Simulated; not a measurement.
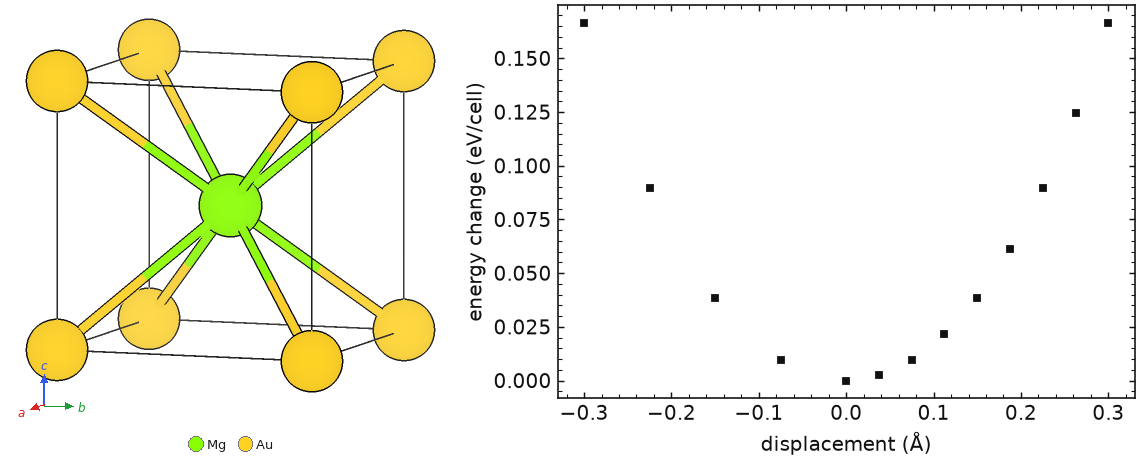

The figure shows the energy change against displacement for MgAu, space group Pm-3m (No. 221). The cell is drawn beside the plot.

Structure:
```yaml
crystal:
  lattice:
    - [3.25900, 0.00000, 0.00000]
    - [0.00000, 3.25900, 0.00000]
    - [0.00000, 0.00000, 3.25900]
  atoms:
    - { symbol: Mg, position: [0.50000, 0.50000, 0.50000] }
    - { symbol: Au, position: [0.00000, 0.00000, 0.00000] }
```

Computed with an electronic-structure code: all atoms of one element of a crystal moved along a line, all else fixed, by plane-wave density functional theory with PAW datasets, free energies less that of the undisturbed cell, pressure positive in compression; scalar-relativistic. Level: r2SCAN, no spin polarisation.

- wave cutoff: 500 eV
- k mesh: 14×14×14
- occupations: Gaussian
- smearing width: 0.15 eV
- k shift: (0, 0, 0) (mesh steps)
- start: as given
- moved element: Mg
- direction: (−0.5774, −0.5774, −0.5774) (Cartesian unit vector)

The points at displacement −0.225, −0.075, 0.15 and 0.3 follow from computed ones by symmetry.

From this curve and the settings, what does the calculation give for the force along the direction (sum over moved atoms) and pressure at the same points?

The force along the direction (sum over moved atoms) falls from 1.22 eV/Å at displacement −0.3000 Å to −1.22 eV/Å at 0.3000 Å, and changes sign near 0.000 Å. The pressure goes from 4.080 GPa at displacement −0.3000 Å to 4.080 GPa at 0.3000 Å, not monotonically, with a low of 1.080 GPa at 0.0000 Å.

```json
{"displacement (Å)": "-0.3000", "force along the direction (sum over moved atoms) (eV/Å)": "1.22", "pressure (GPa)": "4.080"}
{"displacement (Å)": "-0.2250", "force along the direction (sum over moved atoms) (eV/Å)": "0.84", "pressure (GPa)": "2.737"}
{"displacement (Å)": "-0.1500", "force along the direction (sum over moved atoms) (eV/Å)": "0.53", "pressure (GPa)": "1.807"}
{"displacement (Å)": "-0.0750", "force along the direction (sum over moved atoms) (eV/Å)": "0.25", "pressure (GPa)": "1.261"}
{"displacement (Å)": "0.0000", "force along the direction (sum over moved atoms) (eV/Å)": "0.00", "pressure (GPa)": "1.080"}
{"displacement (Å)": "0.0375", "force along the direction (sum over moved atoms) (eV/Å)": "-0.13", "pressure (GPa)": "1.125"}
{"displacement (Å)": "0.0750", "force along the direction (sum over moved atoms) (eV/Å)": "-0.25", "pressure (GPa)": "1.261"}
{"displacement (Å)": "0.1125", "force along the direction (sum over moved atoms) (eV/Å)": "-0.39", "pressure (GPa)": "1.487"}
{"displacement (Å)": "0.1500", "force along the direction (sum over moved atoms) (eV/Å)": "-0.53", "pressure (GPa)": "1.807"}
{"displacement (Å)": "0.1875", "force along the direction (sum over moved atoms) (eV/Å)": "-0.68", "pressure (GPa)": "2.223"}
{"displacement (Å)": "0.2250", "force along the direction (sum over moved atoms) (eV/Å)": "-0.84", "pressure (GPa)": "2.737"}
{"displacement (Å)": "0.2625", "force along the direction (sum over moved atoms) (eV/Å)": "-1.02", "pressure (GPa)": "3.354"}
{"displacement (Å)": "0.3000", "force along the direction (sum over moved atoms) (eV/Å)": "-1.22", "pressure (GPa)": "4.080"}
```

Limits of the calculation: reference crystal is not relaxed.

Cost: 9 of the runs behind this (r2SCAN single point; inputs of 2 atoms) took 8.6 to 26 s of wall time each (median 25 s), on one thread of Arm Neoverse V2. Launch command: `dft run input.yaml --threads 1 --pin off --max-ram 2560MiB --backend cpu --events-out ev --progress --plain --runs-dir out`. The hosts were shared, so the times are rough. The program was a development build.
